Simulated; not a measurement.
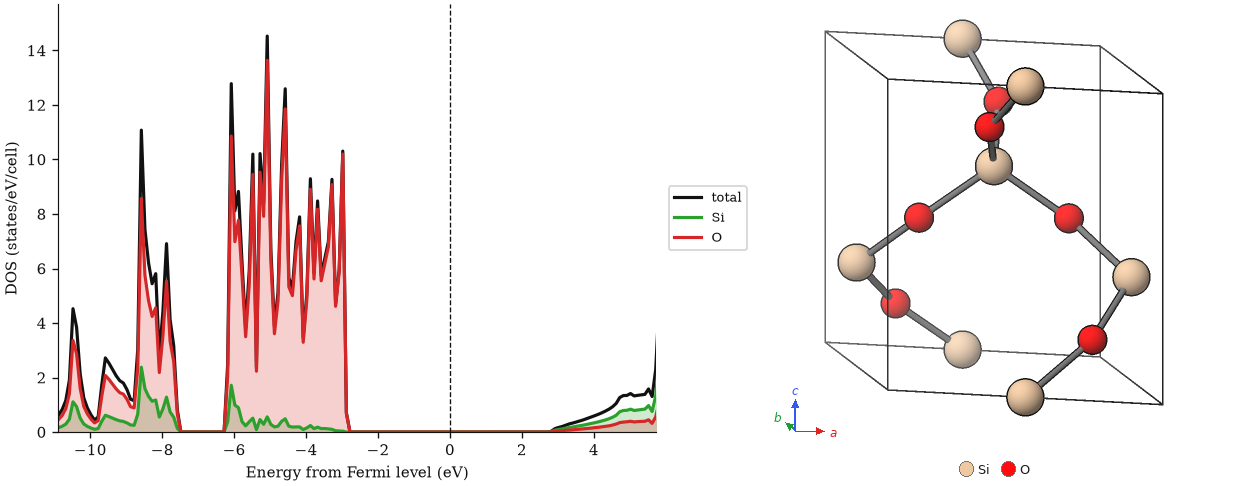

Density of states, beside the structure. Energies are counted from the Fermi level. The partial curves are projected on Löwdin-orthogonalised atomic shells.

Input of the run:

```yaml
crystal:
  lattice:
    - [5.0605222284, 0.0, 0.0]
    - [-2.5302611142, 4.3825408062, 0.0]
    - [0.0, 0.0, 5.54135331]
  atoms:
    - { symbol: Si, position: [0.5, 0.0, 0.0] }
    - { symbol: Si, position: [0.5, 0.5, 0.6666666667] }
    - { symbol: Si, position: [0.0, 0.5, 0.3333333333] }
    - { symbol: O, position: [0.20860537, 0.79139463, 0.1666666667] }
    - { symbol: O, position: [0.20860537, 0.41721074, 0.5] }
    - { symbol: O, position: [0.41721074, 0.20860537, 0.8333333333] }
    - { symbol: O, position: [0.79139463, 0.20860537, 0.1666666667] }
    - { symbol: O, position: [0.79139463, 0.58278926, 0.5] }
    - { symbol: O, position: [0.58278926, 0.79139463, 0.8333333333] }
hamiltonian:
  xc: pbesol
  pseudopotentials: { kind: paw }
kpoints:
  mp_grid: { grid: [6, 6, 5] }
scf:
  occupations: { method: fermi_dirac, width: 0.05 }
  n_extra_bands: 22
output:
  forces: true
  stress: true
  eigenvalues: true
  dos: { projected: true, de: 0.05, nscf_kmesh: { grid: [9, 9, 8] } }
```

System: SiO2, space group P6_422 (No. 181), 9 atoms in the cell.

Computed with an electronic-structure code: PBEsol, built-in PAW, no spin polarisation, no spin-orbit coupling, 6×6×5 k mesh in the self-consistent step, 420 eV cutoff, Fermi-Dirac smearing of 0.05 eV.

### Is there a gap at the Fermi level, and how wide?

There is a gap; over the k points computed it is 5.62 eV.

### Which states form the top of the valence band?

By projected weight, the top eV of the valence band is O almost alone.

The density of states comes from the program's own step for it, whose mesh and broadening can differ from those of the self-consistent step. Odd divisions of the mesh miss points on the zone boundary, where band edges often lie, so the gap on the mesh can be too wide. The PAW data sets were made with another functional. LDA, GGA and most meta-GGA functionals understate gaps. The usual form of SiO2 is α-quartz.

The run behind this (9 atoms in its input) took 9.2 s on 4 threads of Arm Neoverse V2, with a peak memory of 0.52 GiB. Command: `dft run input.yaml --threads 4 --pin off --max-ram 11264MiB --backend cpu --events-out ev --progress --plain --runs-dir out`. The host was shared with other jobs. The program was a development build.
